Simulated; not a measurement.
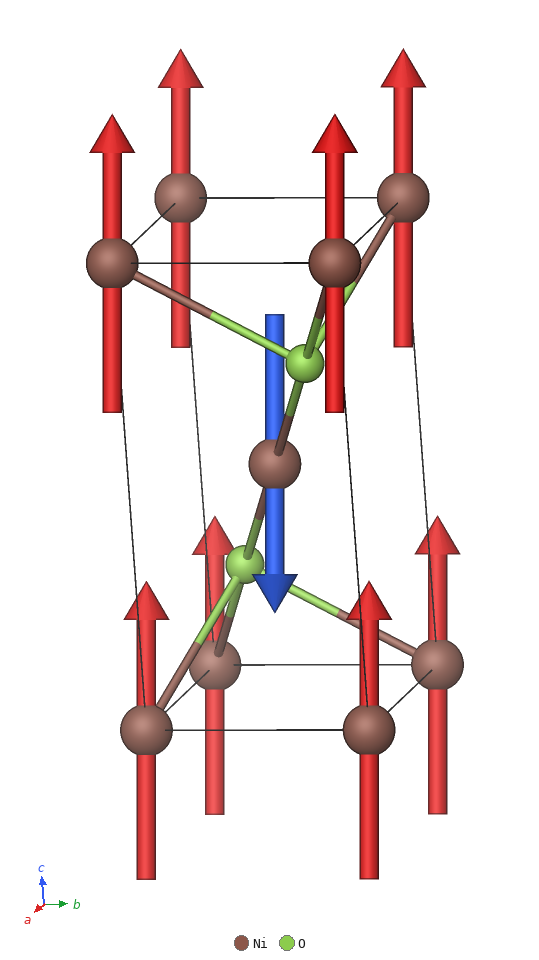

The image is a ball-and-stick drawing of a crystal, viewed slightly off an axis. The cell (the run's own, in a reduced setting) is outlined; an atom on or near a face, edge or corner is repeated at each equivalent position. Arrows are the site magnetic moments above 0.25 μB (those induced on non-metal atoms are left out); longer means larger, and red and blue are up and down (without spin-orbit coupling the axis itself is arbitrary).

This is the state reached for NiO. The calculation used an electronic-structure code, DFT PBE+U, scalar-relativistic, plane waves, PAW, with cutoff 420 eV, k-points about 0.26 Å⁻¹ apart, Gaussian smearing of 0.05 eV, U_eff = 6.20 eV on Ni d, collinear spins.

Describe the spin arrangement.

Antiferromagnetic (within this cell). Site moments: 1 Ni +1.7 μB and 1 Ni −1.7 μB. The net spin moment of the whole cell is 0.0 μB.

Origin of the cell: a structure as deposited in the Crystallography Open Database. It was relaxed at fixed volume with the program, DFT PBE+U, scalar-relativistic, plane waves, PAW.

The PBE+U fixed-volume relaxation behind this (4 atoms in its input) needed 6.3 s of wall time on 4 threads of Arm Neoverse V2, with a peak memory of 0.46 GiB. The host was shared with other jobs. The program was a development build.
